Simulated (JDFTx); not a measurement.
## Energy of MnSe along an even scaling of the cell

System: MnSe (Fm-3m, 2 atoms in the cell).
Method: Kohn-Sham DFT of a periodic cell, LDA, PseudoDojo-SR-LDA-0.4.1-standard, spin-polarised (JDFTx 1.7.0 (patched build)).

The 7 runs differ only in the geometry, by an even scaling of the cell at fixed fractional positions. The structure derives from a Materials Project entry.

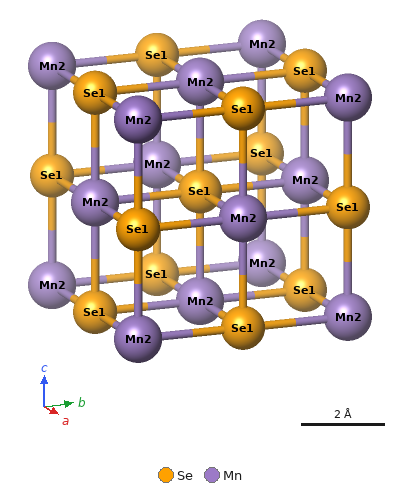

Figure 1. The structure of run 4 (ball-and-stick view of the cell 4 times as large as that of the calculation, set on its symmetry axes, seen slightly off an axis; atoms are numbered from 1 in the order of the input).

**Input of run 4**
```
lattice Face-Centered Cubic 10.3341247237
coords-type Lattice
ion Se     0.5000000000     0.5000000000     0.5000000000 1
ion Mn     0.0000000000     0.0000000000     0.0000000000 1

ion-species pseudo/Se.upf
ion-species pseudo/Mn.upf
elec-cutoff 48 384
elec-ex-corr lda-PW
kpoint-folding 6 6 6
elec-smearing Fermi 0.0018374661
elec-n-bands 25
spintype z-spin
initial-magnetic-moments Mn 4
elec-initial-magnetization 4 no
electronic-SCF nIterations 100 energyDiffThreshold 1e-09
electronic-minimize nIterations 30 energyDiffThreshold 1e-7
forces-output-coords Cartesian

dump-name run.$VAR
dump End Ecomponents EigStats BandEigs Kpoints Forces Stress
```

Command:
```bash
jdftx -c 2 -i MnSe.in -o MnSe.out
```

Lattice vectors (Å) and fractional positions of run 4:
```
   0.000000    2.734292    2.734292
   2.734292    0.000000    2.734292
   2.734292    2.734292    0.000000
Se  0.500000  0.500000  0.500000
Mn  0.000000  0.000000  0.000000
```

Run 5 has the same physical settings and fractional positions; its lattice vectors (Å) are:
```
   0.000000    2.752400    2.752400
   2.752400    0.000000    2.752400
   2.752400    2.752400    0.000000
```

**Results, with one run withheld**

```tsv
run	volume per atom (Å³)	free energy per atom, from the lowest run given (meV)	pressure (GPa)
1	19.216	0.00	−7.44
2	19.625	20.40	−8.54
3	20.034	43.17	−9.31
4	20.443	67.63	−9.89
5	20.851	?	?
6	21.260	120.70	−10.91
7	21.669	149.02	−11.30
```

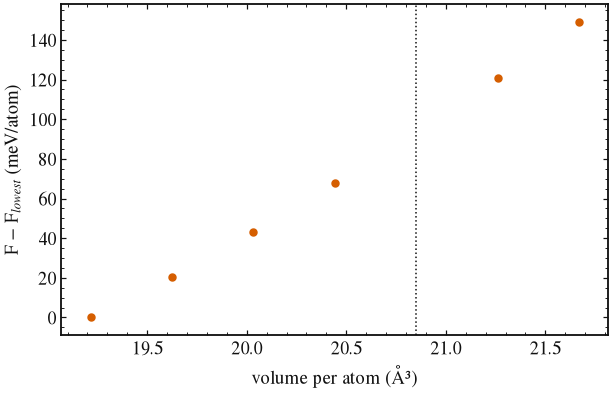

Figure 2. Free energy per atom of the runs given; the dotted line marks run 5.

What should run 5 give?

A cubic polynomial in V^(−2/3) (the Birch–Murnaghan form), fitted to the 6 runs given, misses them by at most 0.07 meV per atom. With x = V^(−2/3) − 0.13419 Å⁻², it reads F = 61.481 − 13843 x + 3.7282e+05 x² + 2.6813e+06 x³ (meV per atom). At run 5 it gives 93.52 meV per atom, and the run itself gives 93.51. The slope of the fit gives a pressure −dF/dV of −10.44 GPa there, and the run prints −10.43 GPa. The fit has no minimum inside this range.

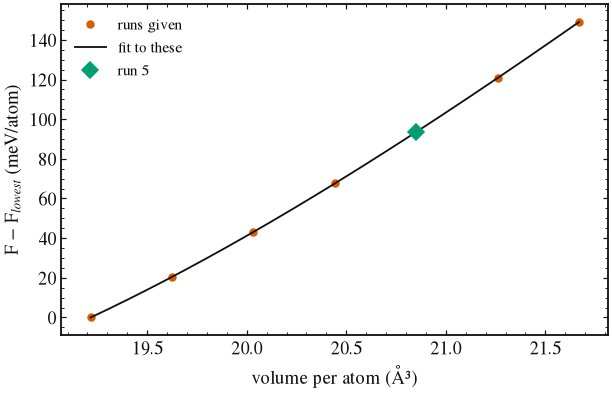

Figure 3. The fit and the withheld run.

**Some lines of the output (run 5)**
```
[...]
unit cell volume = 281.424
     Etot =     -215.5974405082950796
        F =     -215.5977588662975961
	HOMO-LUMO gap: +0.003937
	Optical gap  : +0.015012 at state 20 ( [ +0.000000 +0.166667 +0.166667 ] spin -1 )
```

Timing: 7 timed runs behind this (LDA equation of state; inputs of 2 atoms) needed 1.9 to 2.2 min of wall time each (median 2 min), on 2 threads of Arm Neoverse V2. The hosts were shared with other jobs.
